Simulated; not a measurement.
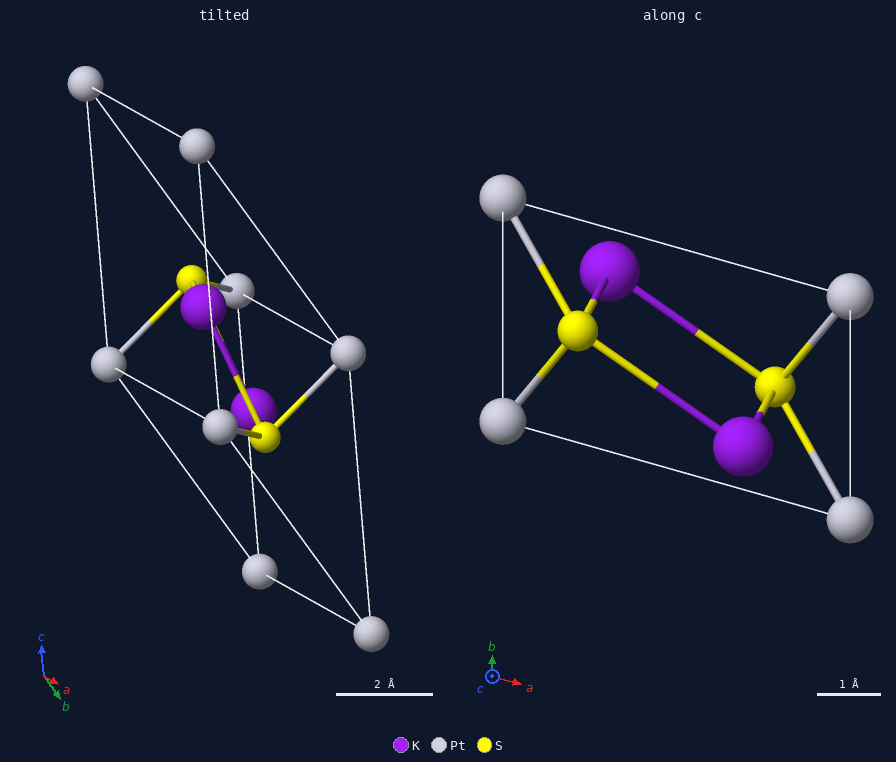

View slightly off an axis and along the c axis, drawn as a ball-and-stick model. The simulation cell is drawn as a box.

Input deck:
```yaml
crystal:
  lattice:
    - [-1.8949226096, 3.7370618596, 4.2039306753]
    - [1.8949226096, -3.7370618596, 4.2039306753]
    - [1.8949226096, 3.7370618596, -4.2039306753]
  atoms:
    - { symbol: K, position: [0.308, 0.808, 0.5] }
    - { symbol: K, position: [0.692, 0.192, 0.5] }
    - { symbol: Pt, position: [0.0, 0.0, 0.0] }
    - { symbol: S, position: [0.784, 0.5, 0.284] }
    - { symbol: S, position: [0.216, 0.5, 0.716] }
basis:
  ecutwfc: 420
kpoints:
  mp_grid: { grid: [10, 10, 10] }
hamiltonian:
  xc: pbe
scf:
  occupations: { method: gaussian, width: 0.05 }
output:
  forces: true
  stress: true
  eigenvalues: true
```

Calculation details: DFT PBE, scalar-relativistic, plane waves, PAW; a kinetic-energy cutoff of 420 eV, a 10×10×10 grid in reciprocal space, Gaussian smearing of 0.05 eV, no spin polarisation.

> How large a gap does the method give, if there is one?

A semiconductor at this level, with a gap of 1.03 eV on the k-mesh (the true edges may lie between mesh points, so the gap can be somewhat smaller).

> What pressure does the calculation give for this cell?

The computed pressure is -1.0 GPa (stretched: it would shrink). The stress isn't hydrostatic: its largest component is 7.5 GPa in size.

Starting structure: a structure as deposited in the Crystallography Open Database. The cell was then strained or its atoms displaced on purpose. It went into a calculation with the program.

At this level of theory the cell isn't at rest (forces up to 1.0 eV/Å), so its distances can differ from those at equilibrium, the more so the softer the solid.

Time and hardware: the PBE single point behind this (5 atoms in its input) needed 18 s of wall time on one thread (processor not recorded). The program was a development build.
